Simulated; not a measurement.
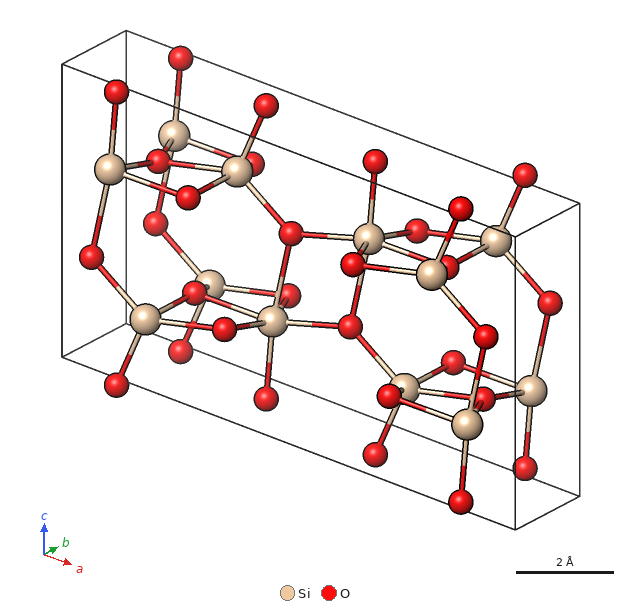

Structure drawing (ball-and-stick), viewed slightly off an axis. Lines trace the edges of the conventional unit cell.

Lattice: a = 10.60 Å, b = 3.49 Å, c = 6.25 Å, α = 90.00°, β = 105.41°, γ = 90.00°.

Pairs joined by sticks: O–Si up to 2.05 Å (cut-off distances).

The composition is SiO$_{2}$.

Lattice type?

Base-centred monoclinic.

What kind of network do the bonds form?

The bonds build a three-dimensional framework.

It goes back to a structure listed in the Materials Project, with elements exchanged, so it need not be a known form of the compound. What is shown is the relaxed result from the program, DFT PBE, scalar-relativistic, plane waves, PAW.

Time and hardware: the PBE cell relaxation behind this (12 atoms in its input) took 2 min of wall time on 2 threads (processor not recorded). The program was a development build.
